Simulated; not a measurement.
## A series of single points on LiPb

System: LiPb (P1, 2 atoms in the cell).
Method: DFT PBEsol, scalar-relativistic, plane waves, PAW, no spin polarisation.

The 7 runs differ only in the geometry, by a shift of atoms along one path in a fixed cell. The shift s is measured from run 4: Pb2 moves along the Cartesian direction (0.58, 0.58, 0.58). The structure derives from an entry of the Crystallography Open Database.

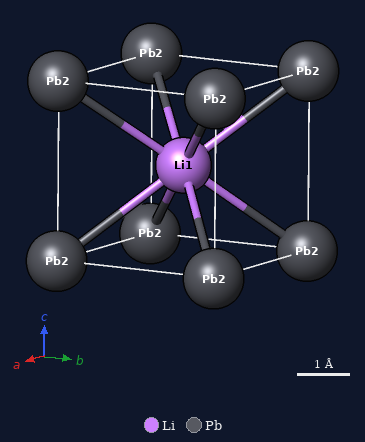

Figure 1. The structure of run 4 (ball-and-stick view of the cell of the calculation, seen at an oblique angle; atoms are numbered from 1 in the order of the input). An atom can appear more than once, as a periodic image.

**Input of run 4**
```yaml
crystal:
  lattice:
    - [2.4935002839, 1.4396230601, 2.06267]
    - [-2.4935002839, 1.4396230601, 2.06267]
    - [0.0, -2.8792461203, 2.06267]
  atoms:
    - { symbol: Li, position: [0.5, 0.5, 0.5] }
    - { symbol: Pb, position: [0.0137956467, 0.0022185421, -0.0020189722] }
basis:
  ecutwfc: 420
kpoints:
  mp_grid: { grid: [12, 12, 12] }
hamiltonian:
  xc: pbesol
scf:
  occupations: { method: gaussian, width: 0.15 }
output:
  forces: true
  stress: true
  eigenvalues: true
```

Command:
```bash
dft run input.yaml --threads 1 --pin off --max-ram 2560MiB --backend cpu --events-out ev --progress --plain --runs-dir out
```

Run 2 differs from it as follows:
```diff
-    - { symbol: Pb, position: [0.0137956467, 0.0022185421, -0.0020189722] }
+    - { symbol: Pb, position: [-0.0275912934, -0.0044370843, 0.0040379444] }
```

**Results, with one run withheld**

```tsv
run	shift s of Pb2 (Å)	free energy per atom, from the lowest run given (meV)	pressure (GPa)	force along the path (eV/Å)
1	−0.2500	15.00	−0.54	0.304
2	−0.1500	?	?	?
3	−0.0250	0.00	−0.76	−0.038
4	0.0000	0.72	−0.75	−0.076
5	0.0250	1.91	−0.73	−0.114
6	0.0750	5.73	−0.68	−0.191
7	0.1000	8.35	−0.64	−0.228
```

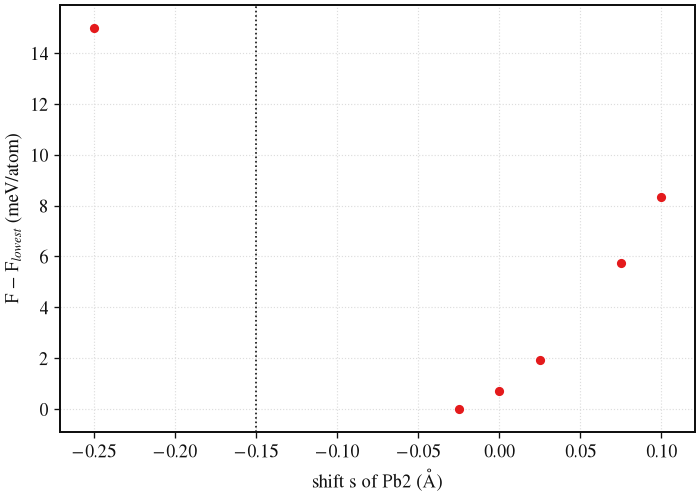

Figure 2. Free energy per atom of the runs given; the dotted line marks run 2.

Fit the runs given and predict run 2.

A cubic polynomial in the coordinate, fitted to the 6 runs given, misses them by under 0.01 meV per atom. With x = s + 0.0125, it reads F = 0.29974 + 28.71 x + 381.1 x² − 1.674 x³ (meV per atom). At run 2 it gives 3.56 meV per atom, and the run itself gives 3.58. The slope of the fit gives a force −dF/ds of 0.152 eV/Å along the path (summed over the atoms that move), and the printed forces give 0.153 eV/Å. The fit has its minimum at s = −0.0502 Å.

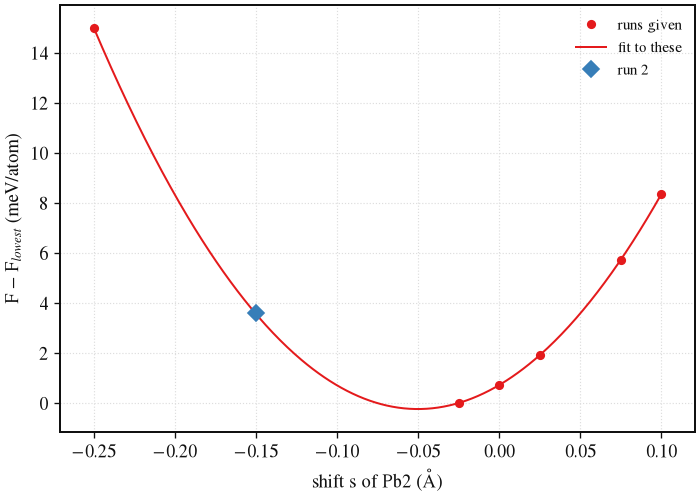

Figure 3. The fit and the withheld run.

**Output, shortened to warnings, some set-up lines, iterations and results (run 2)**
```
Basis set: ecut = 420 eV, 871 PW (Γ), exchange–correlation on 48×48×48 points (8 copies of the dense FFT grid, shifted against one another)
Symmetry: 1 space group operations
k-points: 868 of 1728 (time reversal used)
Initial density: superposition of atomic densities (neutral atoms: chi_scale 0, normalization atom), corrected by the library's trained network
[...]
SCF iter   1: F=—  HF=-11958.514144 eV  |F-HF|=—  |Δ(HF+E_count)|=         —  Δρ=2.05e-3  dr2=1.09e-3  ethr=1.77e-3  ⟨swp⟩=5.8  Hψ=63623  notcnv=0
SCF iter   2: F=—  HF=-11958.512780 eV  |F-HF|=—  |Δ(HF+E_count)|=   1.36e-3  Δρ=1.14e-3  dr2=4.09e-4  ethr=6.41e-6  ⟨swp⟩=2.3  Hψ=24532  notcnv=0
SCF iter   3: F=—  HF=-11958.512661 eV  |F-HF|=—  |Δ(HF+E_count)|=   1.19e-4  Δρ=5.93e-4  dr2=2.22e-4  ethr=2.41e-6  ⟨swp⟩=2.0  Hψ=18418  notcnv=0
SCF iter   4: F=—  HF=-11958.512555 eV  |F-HF|=—  |Δ(HF+E_count)|=   1.07e-4  Δρ=1.32e-4  dr2=1.50e-5  ethr=1.31e-6  ⟨swp⟩=2.0  Hψ=16422  notcnv=0
SCF iter   5: F=—  HF=-11958.512544 eV  |F-HF|=—  |Δ(HF+E_count)|=   1.04e-5  Δρ=3.82e-5  dr2=1.41e-6  ethr=8.80e-8  ⟨swp⟩=2.0  Hψ=17568  notcnv=0
SCF iter   6: F=—  HF=-11958.512544 eV  |F-HF|=—  |Δ(HF+E_count)|=   4.16e-7  Δρ=1.96e-5  dr2=3.79e-7  ethr=8.32e-9  ⟨swp⟩=2.0  Hψ=17497  notcnv=0
SCF iter   7: F=-11958.512544 eV  HF=-11958.512544 eV  |F-HF|=6.25e-8  |Δ(HF+E_count)|=   1.44e-7  Δρ=8.08e-6  dr2=6.24e-8  ethr=5.88e-10  ⟨swp⟩=4.6  Hψ=51323  notcnv=0
SCF 1 converged in 7 iterations: F = -11958.512544 eV  dr2 = 6.24e-8
SCF converged after 7 iterations
Free energy (F): -11958.512544 eV
Harris-Foulkes:  -11958.512544 eV  (|F-HF|=6.25e-8)
Internal energy: -11958.502999 eV  (E = F + TS)
E sigma→0 (E₀):  -11958.507771 eV
Entropy (-TS):   -0.009544 eV (-4.772 meV/atom)
Fermi energy:    8.097106 eV
--- Per-component energies (eV) ---
  E_band       = -143.662981
  E_kinetic    = 312.094568
  E_local      = -1249.529169  (includes V_loc(G=0)·N_el)
  E_nonlocal   = 318.313587
  E_hartree    = 485.676358
  E_xc         = -229.426008
  E_vxc        = -146.386526  (∫ρ·V_xc dr)
  E_paw        = -10276.636608  (= ΣΔE_a)
  E_vpaw       = -349.517492  (= ΣTr[D̂ρ^β])
  E_aug_tail   = 0.000064  (compensation charges beyond the density's cutoff)
  E_ewald      = -1319.057910
  E_core_change = 0.062117  (= ΣΔE_core)
  E_smearing   = -0.009544  (= −TS)
  E_closure    = 0.000000  (closes the sum)
  Σ components = -11958.512544   (vs F -11958.512544, Δ=0.00e0)
--- Forces (eV/Å), atoms counted from 1 ---
  atom   1  Li    -0.09081634    -0.09188425    -0.08171040
  atom   2  Pb     0.09076901     0.09183608     0.08166885
  max |Σ_I F_I| component: 4.82e-5 eV/Å
--- Stress (GPa, compression-positive) ---
       -0.598579      -0.021975      -0.053314
       -0.021975      -0.501080      -0.004353
       -0.053314      -0.004353      -1.022413
  P = ⅓ Tr σ = -0.7074 GPa (-7.074 kbar)
```

Notes: Spin–orbit coupling is left out, which matters for Pb.

Time and hardware: 7 timed runs behind this (PBEsol single point; inputs of 2 atoms) took 45 to 46 s of wall time each (median 46 s), on one thread of Arm Neoverse V1. The hosts were shared, and the program was a development build.
